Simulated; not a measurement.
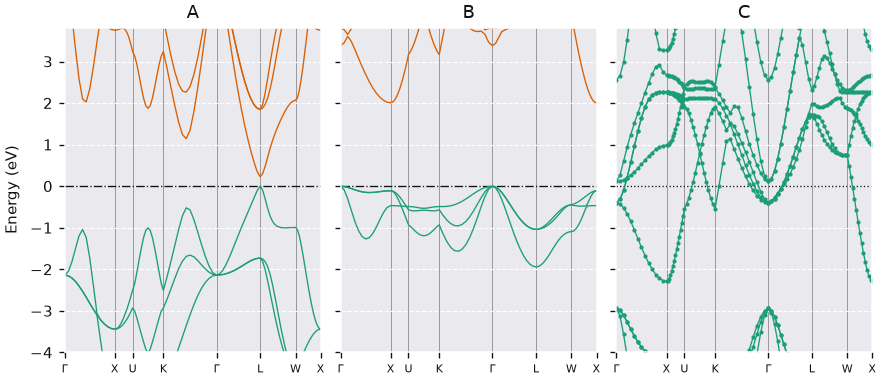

Band structures of three compounds with space group Fm-3m and 2 atoms in the cell that differ in one element, each in its own cell. Zero is the valence-band top, or the Fermi level for a metal. Method: DFT, LDA, PAW with the program's default frozen-core files, scalar-relativistic, no spin polarisation.

### Which panel is which compound? They are ScS, BaS and PbS.

A is PbS; B is BaS; C is ScS. Gaps along the path: ScS no gap (a metal), at 17.2 Å³ per atom; BaS 2.01 eV (indirect), at 32.6 Å³ per atom; PbS 0.23 eV (direct), at 26.1 Å³ per atom.

Spin-orbit coupling is left out, which matters for Pb.

Time and hardware: 3 timed runs behind this took 7.9 to 11 s of wall time each, on one thread of various AMD EPYC, Arm Neoverse and Intel Xeon processors. Shared hosts; development build.
